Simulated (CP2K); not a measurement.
**A series of single points on PdPt**

System: PdPt (R-3m, 2 atoms in the cell).
Method: Kohn-Sham DFT of a periodic cell, PBEsol, GTH-PBE with UZH-TZVP basis, no spin polarisation (CP2K 2026.2).

The 6 runs differ only in the geometry, by an even scaling of the cell at fixed fractional positions. The structure derives from a Materials Project entry.

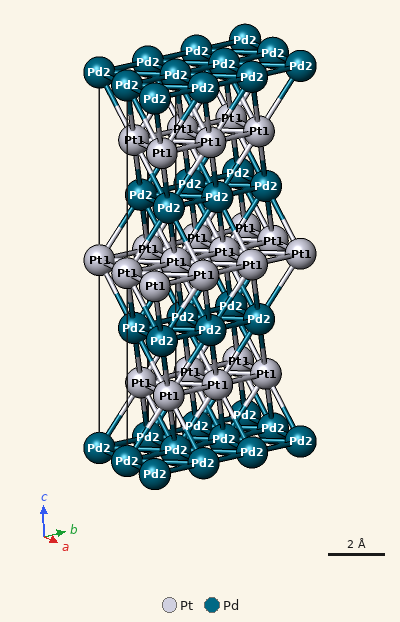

Figure 1. The structure of run 4 (ball-and-stick view of the cell 3 times as large as that of the calculation, set on its symmetry axes, repeated 2 × 3 × 1, seen slightly off an axis; atoms are numbered from 1 in the order of the input). An atom can appear more than once, as a periodic image.

## Input of run 4
```
&GLOBAL
  PROJECT pdpt_eos
  RUN_TYPE ENERGY_FORCE
  PRINT_LEVEL LOW
&END GLOBAL
&FORCE_EVAL
  METHOD QS
  STRESS_TENSOR ANALYTICAL
  &DFT
    BASIS_SET_FILE_NAME BASIS_MOLOPT_UZH
    POTENTIAL_FILE_NAME POTENTIAL_UZH
    WFN_RESTART_FILE_NAME previous-RESTART.kp
    &MGRID
      CUTOFF 500
      REL_CUTOFF 60
      NGRIDS 4
    &END MGRID
    &QS
      METHOD GPW
      EPS_DEFAULT 1.0E-10
    &END QS
    &KPOINTS
      SCHEME MONKHORST-PACK 11 11 11
      GAMMA_CENTERED T
      SYMMETRY T
      SYMMETRY_BACKEND SPGLIB
    &END KPOINTS
    &SCF
      SCF_GUESS RESTART
      EPS_SCF 1.0E-6
      MAX_SCF 100
      ADDED_MOS 16
      CHOLESKY OFF
      EPS_EIGVAL 1.0E-7
      &DIAGONALIZATION ON
        ALGORITHM STANDARD
      &END DIAGONALIZATION
      &MIXING ON
        METHOD BROYDEN_MIXING
        ALPHA 0.4
        BETA 1.5
        NBUFFER 8
      &END MIXING
      &SMEAR ON
        METHOD FERMI_DIRAC
        ELECTRONIC_TEMPERATURE [K] 580.226
      &END SMEAR
    &END SCF
    &XC
      &XC_FUNCTIONAL
        &GGA_X_PBE_SOL
        &END GGA_X_PBE_SOL
        &GGA_C_PBE_SOL
        &END GGA_C_PBE_SOL
      &END XC_FUNCTIONAL
    &END XC
    &PRINT
      &KPOINTS ON
      &END KPOINTS
      &MULLIKEN ON
      &END MULLIKEN
      &MO ON
        ENERGIES T
        OCCUPATION_NUMBERS T
        &EACH
          QS_SCF 0
        &END EACH
        ADD_LAST NUMERIC
      &END MO
    &END PRINT
  &END DFT
  &SUBSYS
    &CELL
      ABC 4.8640482399 4.8640482399 4.8640482400
      ALPHA_BETA_GAMMA 33.2728025155 33.2728025163 33.2728025148
      PERIODIC XYZ
    &END CELL
    &COORD
      SCALED
      Pt  0.5000000000 0.5000000000 0.5000000000
      Pd  0.0000000000 0.0000000000 0.0000000000
    &END COORD
    &KIND Pt
      BASIS_SET TZVP-MOLOPT-PBE-GTH-q18
      POTENTIAL GTH-PBE-q18
    &END KIND
    &KIND Pd
      BASIS_SET TZVP-MOLOPT-PBE-GTH-q18
      POTENTIAL GTH-PBE-q18
    &END KIND
    &PRINT
      &ATOMIC_COORDINATES ON
      &END ATOMIC_COORDINATES
      &CELL ON
      &END CELL
      &SYMMETRY ON
      &END SYMMETRY
    &END PRINT
  &END SUBSYS
  &PRINT
    &FORCES ON
    &END FORCES
    &STRESS_TENSOR ON
    &END STRESS_TENSOR
  &END PRINT
&END FORCE_EVAL
```

Command:
```bash
OMP_NUM_THREADS=1 cp2k.psmp -i pdpt_eos.inp -o pdpt_eos.out
```

Run 3 has the same physical settings and fractional positions; its lattice vectors (Å) are:
```
   4.799616    0.000000    0.000000
   4.012805    2.633194    0.000000
   4.012805    1.199046    2.344355
```

## Results, with one run withheld

| run | volume per atom (Å³) | free energy per atom, from the lowest run given (meV) | pressure (GPa) |
| --- | --- | --- | --- |
| 1 | 14.210 | 16.73 | 12.07 |
| 2 | 14.512 | 0.00 | 5.79 |
| 3 | 14.814 | ? | ? |
| 4 | 15.419 | 11.19 | −8.79 |
| 5 | 15.721 | 31.35 | −12.49 |
| 6 | 16.024 | 58.05 | −15.73 |

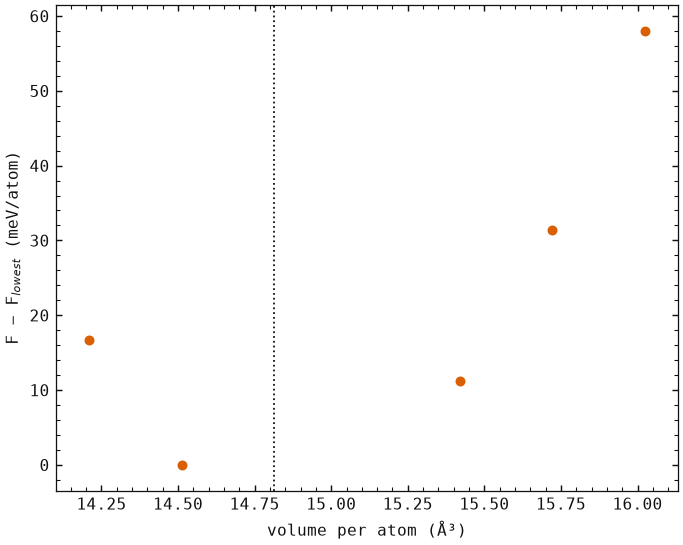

Figure 2. Free energy per atom of the runs given; the dotted line marks run 3.

What should run 3 give?

A cubic polynomial in V^(−2/3) (the Birch–Murnaghan form), fitted to the 5 runs given, misses them by at most 0.02 meV per atom. With x = V^(−2/3) − 0.16333 Å⁻², it reads F = −0.48949 − 4383.9 x + 9.234e+05 x² + 4.4277e+06 x³ (meV per atom). At run 3 it gives −5.62 meV per atom, and the run itself gives −5.61. The slope of the fit gives a pressure −dF/dV of 0.28 GPa there, and the run prints 0.28 GPa. The fit has its minimum at 14.830 Å³ per atom, where V d²F/dV² gives 252 GPa. Cell shape and fractional positions are held, so this is the stiffness under even scaling; the relaxed bulk modulus wasn't computed.

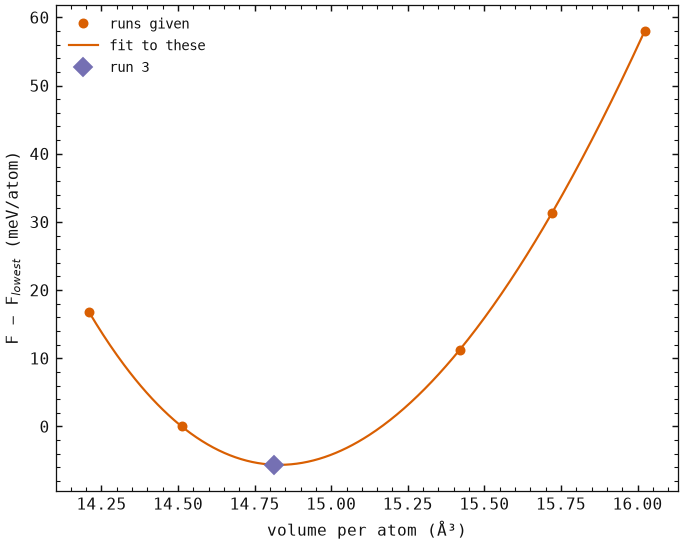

Figure 3. The fit and the withheld run.

## Some lines of the output (run 3)
```
[...]
 CELL| Volume [angstrom^3]:                                            29.628716
 CELL_REF| Volume [angstrom^3]:                                        29.628716
                        Smear method:                                FERMI_DIRAC
  Step     Update method      Time    Convergence         Total energy    Change
  Fermi energy:                                                 0.57085306943164
  Total energy:                                              -246.61386989897835
  Total energy (extrapolated to T->0):                       -246.61323699393671
 MO| E(Fermi):            0.570853 a.u.         15.533702 eV
```

Notes: Spin–orbit coupling is left out, which matters for Pt.

Run times: 6 timed runs behind this (PBEsol single point; inputs of 2 atoms) needed 3.2 to 5.2 min of wall time each (median 4.7 min), on one thread of Arm Neoverse V2. The hosts were shared with other jobs, which can slow a run.
